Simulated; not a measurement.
Single-point calculation of Ba₈Ti₇SiO₂₄ (part 2 of 2)

Ba₈Ti₇SiO₂₄ (defect cell, 40 atoms in the cell); DFT PBE, scalar-relativistic, plane waves, PAW, spin-polarised; cutoff 420 eV, 2×2×2 k-mesh, Gaussian smearing of 0.05 eV, collinear spins. The structure derives from an entry of the Crystallography Open Database.

What the program printed, continued
```
--- Forces (eV/Å), atoms counted from 1 ---
  atom   1  Ba     0.00185598    -0.00022669    -0.00001599
  atom   2  Ba    -0.00152684    -0.00514884     0.00332594
  atom   3  Ba    -0.00093240     0.00257495    -0.00562633
  atom   4  Ba     0.00257456     0.00603430     0.00582541
  atom   5  Ba     0.00138372    -0.00221091    -0.00153278
  atom   6  Ba    -0.00191281     0.00221194     0.00094157
  atom   7  Ba    -0.00230618     0.00007152     0.00324755
  atom   8  Ba    -0.00172889    -0.00175672    -0.00166670
  atom   9  Si     0.00452359    -0.00170587    -0.00022808
  atom  10  Ti    -0.00207053    -0.00374137    -0.00822077
  atom  11  Ti    -0.00093845    -0.00889073    -0.00328071
  atom  12  Ti    -0.00084021     0.00320442     0.00346123
  atom  13  Ti    -0.01452510     0.00247472     0.00334025
  atom  14  Ti     0.00517440     0.00178402     0.00142167
  atom  15  Ti     0.00536682     0.00316298     0.00040173
  atom  16  Ti    -0.00190050    -0.00181422    -0.00115867
  atom  17  O     -0.00390749     0.00229575    -0.00112461
  atom  18  O     -0.00061772     0.00026050     0.00161868
  atom  19  O     -0.00237811     0.00075014     0.00069081
  atom  20  O     -0.00133361     0.00264799    -0.00214292
  atom  21  O      0.00638182    -0.00010795    -0.00584605
  atom  22  O      0.00649179    -0.00020697    -0.00049777
  atom  23  O     -0.00071723    -0.00034655     0.00051741
  atom  24  O     -0.00086243    -0.00040894    -0.00085854
  atom  25  O     -0.00367894     0.00080703     0.00172991
  atom  26  O     -0.00244219     0.00044938    -0.00025467
  atom  27  O     -0.00203312     0.00059844    -0.00112965
  atom  28  O     -0.00185802    -0.00143708     0.00223948
  atom  29  O      0.00638901    -0.00461850     0.00062541
  atom  30  O     -0.00062570     0.00091608    -0.00021693
  atom  31  O      0.00613755    -0.00164241     0.00063402
  atom  32  O     -0.00012238    -0.00164816    -0.00074549
  atom  33  O     -0.00124335     0.00289055     0.00259444
  atom  34  O      0.00137541     0.00050791    -0.00106383
  atom  35  O      0.00167209    -0.00027879     0.00109074
  atom  36  O      0.00210208    -0.00089078    -0.00088773
  atom  37  O      0.00509914     0.00269477     0.00271731
  atom  38  O     -0.00147871    -0.00021474     0.00061416
  atom  39  O     -0.00189608     0.00099087     0.00022147
  atom  40  O     -0.00263509    -0.00005582    -0.00073882
  max |Σ_I F_I| component: 2.38e-5 eV/Å
--- Band table (eV; the first three rows and the last of 16) ---
  k-point 0 ↑: bands = ["-46.4708", "-46.2553", "-46.2479", "-46.1873", "-46.1840", "-46.0930", "-46.0834", "-22.8136", "-22.7521", "-22.7437", "-22.5497", "-22.5466", "-22.5450", "-22.5405", "-22.5366", "-22.5336", "-22.5071", "-22.4784", "-22.4756", "-22.4703", "-22.4659", "-22.4449", "-22.4194", "-22.4165", "-22.3826", "-22.3684", "-22.3662", "-22.3608", "-14.5940", "-14.4869", "-14.4671", "-14.4608", "-14.4045", "-14.3865", "-14.3794", "-14.3176", "-8.0802", "-7.0685", "-6.9845", "-6.8607",
      "-6.8182", "-6.6255", "-6.5381", "-6.3797", "-6.3237", "-6.2918", "-6.1321", "-6.1079", "-6.0915", "-6.0643", "-6.0378", "-6.0055", "-5.9703", "-5.9542", "-5.9143", "-5.8742", "-5.8615", "-5.8292", "-5.8195", "-5.8038", "-0.4885", "-0.4861", "-0.4663", "0.0984", "0.1454", "0.1569", "0.1574", "0.1683", "0.1785", "0.2013", "0.2290", "0.2677", "0.3799", "0.3865", "0.3909", "0.3980", "0.4027", "0.4197", "0.5675", "0.5890",
      "0.5975", "0.6127", "0.6178", "0.6200", "3.4518", "5.6976", "5.8108", "5.8358", "5.9117", "6.0231", "6.0570", "6.0858", "6.1501", "6.2224", "6.2626", "6.2904", "6.3640", "6.4079", "6.4118", "6.4342", "7.2010", "7.2186", "7.3132", "7.3431", "7.3911", "7.3987", "7.4114", "7.4323", "7.4511", "7.4577", "7.4700", "7.6296", "7.6352", "7.6834", "7.7214", "7.7439", "7.7570", "7.9151", "7.9750", "7.9927",
      "8.0124", "8.0610", "8.0667", "8.2551", "8.3022", "8.3077", "8.3397", "8.3822", "8.4070", "8.5001", "8.5113", "8.5378", "8.7313", "8.7720", "8.9203", "8.9649", "9.0371", "9.0593", "9.1175", "9.1233", "9.1842", "9.1868", "9.2043", "9.2350", "9.2477", "9.3004", "9.3552", "9.5622", "9.6301", "9.6360", "9.9429", "9.9918", "10.0078", "10.0190", "10.0322", "10.0727", "12.4866", "12.5154", "12.5928", "12.7859",
      "12.8699", "12.9788", "13.6469", "13.7283", "13.7373", "13.8361", "13.8617", "13.8657", "13.8932", "13.9127", "13.9375"]
  k-point 1 ↑: bands = ["-46.4708", "-46.2553", "-46.2479", "-46.1873", "-46.1840", "-46.0930", "-46.0834", "-22.8136", "-22.7496", "-22.7434", "-22.5495", "-22.5454", "-22.5406", "-22.5397", "-22.5367", "-22.5337", "-22.5071", "-22.4877", "-22.4704", "-22.4689", "-22.4659", "-22.4449", "-22.4194", "-22.4165", "-22.3897", "-22.3684", "-22.3662", "-22.3608", "-14.5443", "-14.5270", "-14.4502", "-14.4322", "-14.4285", "-14.4141", "-14.3637", "-14.3407", "-8.0477", "-7.0007", "-6.8629", "-6.8015",
      "-6.7970", "-6.7197", "-6.6588", "-6.4650", "-6.3033", "-6.2235", "-6.1213", "-6.1131", "-6.0584", "-6.0461", "-6.0295", "-6.0066", "-5.9927", "-5.9315", "-5.9257", "-5.9123", "-5.8965", "-5.8899", "-5.8601", "-5.8243", "-0.2105", "-0.1973", "-0.1786", "-0.1623", "0.0039", "0.0082", "0.2150", "0.2560", "0.2608", "0.2880", "0.2891", "0.3071", "0.3116", "0.3196", "0.3471", "0.3713", "0.3875", "0.3888", "0.4239", "0.4411",
      "0.4853", "0.5061", "0.5106", "0.5189", "3.5680", "5.5080", "5.8095", "5.9135", "6.0026", "6.0852", "6.1409", "6.1922", "6.2882", "6.4123", "6.6245", "6.6595", "6.6996", "6.7471", "6.8349", "6.9617", "6.9722", "7.0048", "7.0227", "7.0731", "7.1045", "7.1524", "7.3191", "7.3887", "7.4095", "7.4442", "7.5103", "7.6226", "7.6359", "7.6601", "7.6709", "7.6966", "7.7132", "7.7708", "7.8176", "7.8408",
      "7.8633", "7.9724", "8.2478", "8.2798", "8.2990", "8.3349", "8.4149", "8.4569", "8.5765", "8.6054", "8.6414", "8.6928", "8.7061", "8.7256", "8.7733", "8.7988", "8.8432", "8.9105", "8.9787", "9.0096", "9.0179", "9.0868", "9.3047", "9.3712", "9.4162", "9.4663", "9.4708", "9.5117", "9.5373", "9.5538", "9.5620", "9.5736", "9.6023", "9.7784", "10.0392", "10.0447", "12.5167", "12.7759", "13.0725", "13.1463",
      "13.1717", "13.1992", "13.2246", "13.3023", "13.3274", "13.6894", "13.7569", "13.8405", "13.8839", "13.9024", "13.9484"]
  k-point 2 ↑: bands = ["-46.4708", "-46.2553", "-46.2479", "-46.1873", "-46.1840", "-46.0930", "-46.0834", "-22.8136", "-22.7519", "-22.7407", "-22.5500", "-22.5478", "-22.5467", "-22.5406", "-22.5336", "-22.5258", "-22.5071", "-22.4788", "-22.4772", "-22.4755", "-22.4631", "-22.4449", "-22.4194", "-22.4166", "-22.3826", "-22.3732", "-22.3684", "-22.3608", "-14.5409", "-14.5275", "-14.4484", "-14.4341", "-14.4278", "-14.4160", "-14.3619", "-14.3444", "-8.0464", "-6.9976", "-6.8650", "-6.7994",
      "-6.7937", "-6.7181", "-6.6574", "-6.4656", "-6.3027", "-6.2148", "-6.1169", "-6.1065", "-6.0637", "-6.0616", "-6.0233", "-5.9957", "-5.9856", "-5.9475", "-5.9319", "-5.9104", "-5.9095", "-5.8969", "-5.8624", "-5.8176", "-0.1953", "-0.1833", "-0.1709", "-0.1498", "-0.0038", "0.0013", "0.2107", "0.2511", "0.2543", "0.2812", "0.2849", "0.2992", "0.3110", "0.3228", "0.3525", "0.3706", "0.3842", "0.3983", "0.4251", "0.4405",
      "0.4818", "0.4983", "0.5034", "0.5123", "3.5749", "5.5051", "5.8073", "5.9223", "6.0105", "6.0871", "6.1403", "6.1994", "6.2954", "6.4205", "6.6192", "6.6559", "6.6901", "6.7420", "6.8416", "6.9749", "6.9819", "7.0153", "7.0204", "7.0769", "7.1025", "7.1414", "7.3225", "7.3867", "7.4162", "7.4436", "7.5166", "7.6251", "7.6333", "7.6590", "7.6734", "7.6988", "7.7143", "7.7562", "7.8029", "7.8288",
      "7.8490", "7.9713", "8.2427", "8.2711", "8.3028", "8.3134", "8.4012", "8.4605", "8.5744", "8.5939", "8.6436", "8.7011", "8.7122", "8.7246", "8.7812", "8.7975", "8.8523", "8.9185", "8.9870", "9.0306", "9.0327", "9.1056", "9.2961", "9.3720", "9.3939", "9.4529", "9.4698", "9.5238", "9.5364", "9.5638", "9.5804", "9.5894", "9.5991", "9.8116", "10.0046", "10.0080", "12.5457", "12.7921", "13.0636", "13.1342",
      "13.1636", "13.1932", "13.2138", "13.2970", "13.3152", "13.6926", "13.7511", "13.8368", "13.8754", "13.9013", "13.9415"]
  k-point 7 ↓: bands = ["-46.4708", "-46.2553", "-46.2479", "-46.1873", "-46.1841", "-46.0930", "-46.0834", "-22.8136", "-22.7494", "-22.7406", "-22.5495", "-22.5483", "-22.5398", "-22.5368", "-22.5298", "-22.5258", "-22.4937", "-22.4876", "-22.4772", "-22.4690", "-22.4631", "-22.4589", "-22.4195", "-22.4165", "-22.3897", "-22.3732", "-22.3725", "-22.3649", "-14.4769", "-14.4598", "-14.4469", "-14.4438", "-14.4321", "-14.4271", "-14.4237", "-14.3982", "-8.0031", "-7.0314", "-6.8238", "-6.6112",
      "-6.5752", "-6.5676", "-6.5509", "-6.5128", "-6.4929", "-6.2784", "-6.2013", "-6.1618", "-6.0709", "-6.0655", "-6.0341", "-6.0178", "-6.0073", "-5.9932", "-5.9898", "-5.9777", "-5.9701", "-5.9675", "-5.8345", "-5.8247", "-0.0498", "-0.0243", "0.0060", "0.0172", "0.0264", "0.0309", "0.0476", "0.0551", "0.0653", "0.0825", "0.0951", "0.1091", "0.1163", "0.1336", "0.1346", "0.1416", "0.5468", "0.5771", "0.6063", "0.6153",
      "0.6184", "0.6250", "0.6284", "0.6529", "3.8124", "5.4511", "5.4805", "5.7307", "6.4269", "6.4496", "6.4720", "6.5109", "6.5741", "6.7331", "6.7686", "6.7851", "6.8781", "6.9282", "6.9874", "6.9883", "7.0469", "7.0626", "7.0672", "7.0989", "7.1185", "7.1497", "7.1863", "7.3654", "7.4329", "7.4451", "7.5356", "7.5621", "7.5903", "7.6271", "7.6423", "7.6472", "7.6759", "7.7174", "7.7394", "7.7524",
      "7.7864", "7.7927", "7.8001", "7.8156", "7.8553", "7.8867", "7.9264", "7.9453", "8.0324", "8.1198", "8.2113", "8.2630", "9.0109", "9.0485", "9.1912", "9.2249", "9.2509", "9.2821", "9.2947", "9.3336", "9.3508", "9.3607", "9.3742", "9.3960", "9.4062", "9.4195", "9.4231", "9.4419", "9.4423", "9.4878", "9.4963", "9.5175", "9.5428", "9.5510", "9.7465", "9.7887", "13.0345", "13.2358", "13.2883", "13.3139",
      "13.3866", "13.4007", "13.4595", "13.4721", "13.5241", "13.5432", "13.5557", "13.5688", "13.5851", "13.5986", "13.6170"]
--- Löwdin populations: 40 sites ---
  site symbol       q [e]    m [muB]
     0     Ba      8.2166     0.0000
     1     Ba      8.2226     0.0000
     2     Ba      8.2224     0.0000
     3     Ba      8.2243     0.0000
     4     Ba      8.2147     0.0000
     5     Ba      8.2194     0.0000
     6     Ba      8.2192     0.0000
     7     Ba      8.2210     0.0000
     8     Si      2.5708     0.0000
     9     Ti     10.8204     0.0000
    10     Ti     10.8213     0.0000
    11     Ti     10.8109    -0.0000
    12     Ti     10.8089     0.0000
    13     Ti     10.8082     0.0000
    14     Ti     10.8073    -0.0000
    15     Ti     10.8090    -0.0000
    16      O      6.9609    -0.0000
    17      O      6.8205     0.0000
    18      O      6.8747    -0.0000
    19      O      6.8895     0.0000
    20      O      6.8494    -0.0000
    21      O      6.8663    -0.0000
    22      O      6.8695     0.0000
    23      O      6.8470     0.0000
    24      O      6.9591    -0.0000
    25      O      6.8764    -0.0000
    26      O      6.8200    -0.0000
    27      O      6.8889    -0.0000
    28      O      6.8524    -0.0000
    29      O      6.8707    -0.0000
    30      O      6.8664    -0.0000
    31      O      6.8506     0.0000
    32      O      6.9974    -0.0000
    33      O      6.8866    -0.0000
    34      O      6.8879    -0.0000
    35      O      6.8309     0.0000
    36      O      6.8202    -0.0000
    37      O      6.8617    -0.0000
    38      O      6.8608     0.0000
    39      O      6.9017     0.0000
  spilling = 0.009530 (of n_electrons = 312.000000)
--- Band densities, each state counted as filled ---
  window                                       electrons  max residual (eV)  cut levels
  e_range: [-1.81, -1.2]             8.875000 + 8.875000             2.9e-6           0
  e_range: [1.2, 1.81]               2.875000 + 2.875000             2.5e-6           0
```

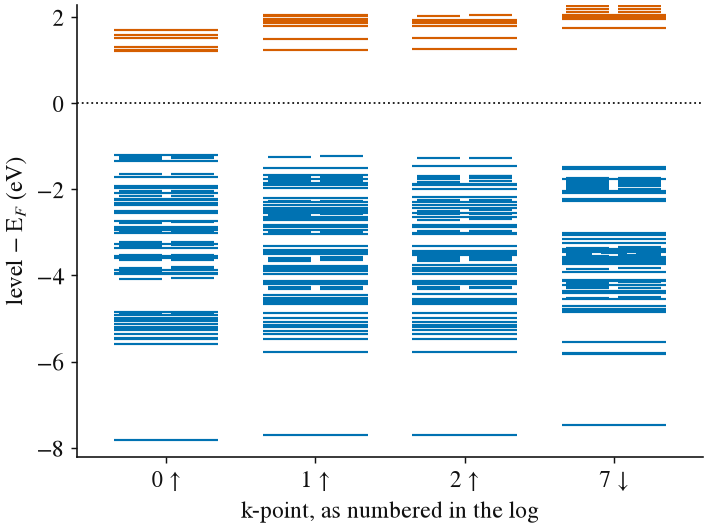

Figure 1. Kohn–Sham levels near the Fermi level (dotted) at the few k-points that the log prints; levels within 0.02 eV of each other stand side by side. Among these points the highest filled and lowest empty levels are 2.41 eV apart, which is the gap on the mesh.

The run behind this (40 atoms in its input, 3 SCF iterations) took 4.3 min of wall time on 4 threads of AMD EPYC 7R43 (Zen 3), with a peak memory of 3.2 GiB. Command: `dft run input.yaml --threads 4 --pin off --max-ram 10240MiB --backend cpu --events-out ev --progress --plain --runs-dir out`. The host was shared, and the program was a development build.
